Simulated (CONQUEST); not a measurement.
# ZrCu: 7 runs along one coordinate

System: ZrCu (Pm-3m, 2 atoms in the cell).
Method: Kohn-Sham DFT of a periodic cell, PBE, PseudoDojo NC PBE, no spin polarisation (CONQUEST 1.3).

The 7 runs differ only in the geometry, by an even scaling of the cell at fixed fractional positions. The structure derives from a Materials Project entry.

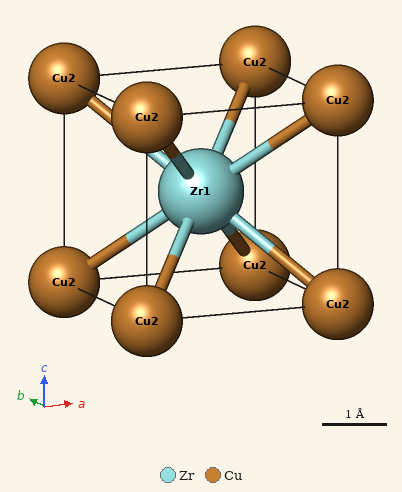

Figure 1. The structure of run 4 (ball-and-stick view of the cell of the calculation, seen slightly off an axis; atoms are numbered from 1 in the order of the input).

## Input of run 4
```
IO.Title ZrCu
IO.Coordinates coords.dat
IO.FractionalAtomicCoords T
IO.Iprint 2
IO.Iprint_init 1
General.NumberOfSpecies 2
General.PseudopotentialType hamann
AtomMove.TypeOfRun static
AtomMove.FullStress T
Grid.PointsAlongX 36
Grid.PointsAlongY 36
Grid.PointsAlongZ 36
DM.SolutionMethod diagon
Diag.MPMesh T
Diag.GammaCentred T
Diag.MPMeshX 8
Diag.MPMeshY 8
Diag.MPMeshZ 8
Diag.kT 0.00183747
minE.SCTolerance 1e-6
SC.MaxIters 100
IO.AtomChargeOutput T
%block ChemicalSpeciesLabel
1 91.220 Zr
2 63.550 Cu
%endblock
```

Command:
```bash
Conquest
```

Lattice vectors (Å) and fractional positions of run 4:
```
   3.252664    0.000000    0.000000
   0.000000    3.252664    0.000000
   0.000000    0.000000    3.252664
Zr  0.500000  0.500000  0.500000
Cu  0.000000  0.000000  0.000000
```

Run 2 has the same physical settings and fractional positions; its lattice vectors (Å) are:
```
   3.208704    0.000000    0.000000
   0.000000    3.208704    0.000000
   0.000000    0.000000    3.208704
```

## Results, with one run withheld

```tsv
run	volume per atom (Å³)	free energy per atom, from the lowest run given (meV)	pressure (GPa)
1	16.174	54.22	12.90
2	16.518	?	?
3	16.862	14.57	6.39
4	17.206	4.32	3.12
5	17.550	0.00	0.90
6	17.895	0.50	−1.49
7	18.239	6.03	−3.47
```

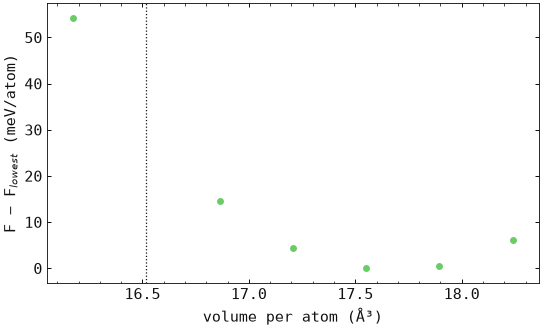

Figure 2. Free energy per atom of the runs given; the dotted line marks run 2.

Estimate the energy of run 2 from the others.

A cubic polynomial in V^(−2/3) (the Birch–Murnaghan form), fitted to the 6 runs given, misses them by at most 0.11 meV per atom. With x = V^(−2/3) − 0.14951 Å⁻², it reads F = 2.647 + 2900.2 x + 6.8051e+05 x² − 6.485e+05 x³ (meV per atom). At run 2 it gives 30.97 meV per atom, and the run itself gives 30.99. The slope of the fit gives a pressure −dF/dV of 9.19 GPa there, and the run prints 8.83 GPa. The two needn't agree exactly: the fit is approximate, and the printed stress carries an error of its own. The fit has its minimum at 17.673 Å³ per atom, where V d²F/dV² gives 120 GPa: the bulk modulus at this level, since symmetry fixes the shape and the positions.

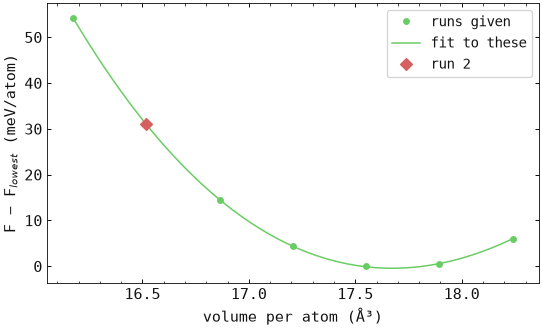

Figure 3. The fit and the withheld run.

## Some lines of the output (run 2)
```
[...]
          DFT Total Energy                 :      -240.212140030593446 Ha
          Free Energy (E-TS)               :      -240.217985573603045 Ha
          DFT Total Energy                 :      -240.216181942198233 Ha
          Free Energy (E-TS)               :      -240.217872412430381 Ha
          DFT Total Energy                 :      -240.216686597175567 Ha
          Free Energy (E-TS)               :      -240.217807451763889 Ha
          DFT Total Energy                 :      -240.216919293713744 Ha
          Free Energy (E-TS)               :      -240.217806079691258 Ha
          DFT Total Energy                 :      -240.216923551920502 Ha
          Free Energy (E-TS)               :      -240.217806387064996 Ha
          DFT Total Energy                 :      -240.216924395263163 Ha
      | Free Energy as E-TS      =      -240.217806387064996 Ha
      |* DFT total energy        =      -240.216924395263163 Ha
    force: Average pressure:      8.82821398 GPa
```

Notes: With a small basis of atomic orbitals these values can differ much from converged plane-wave results.

Time and hardware: 7 timed runs behind this (PBE equation of state) needed 3.3 to 3.8 min of wall time each (median 3.5 min), on one thread of Intel Xeon Platinum 8259CL (Skylake/Cascade Lake). The hosts were shared with other jobs, which can slow a run.
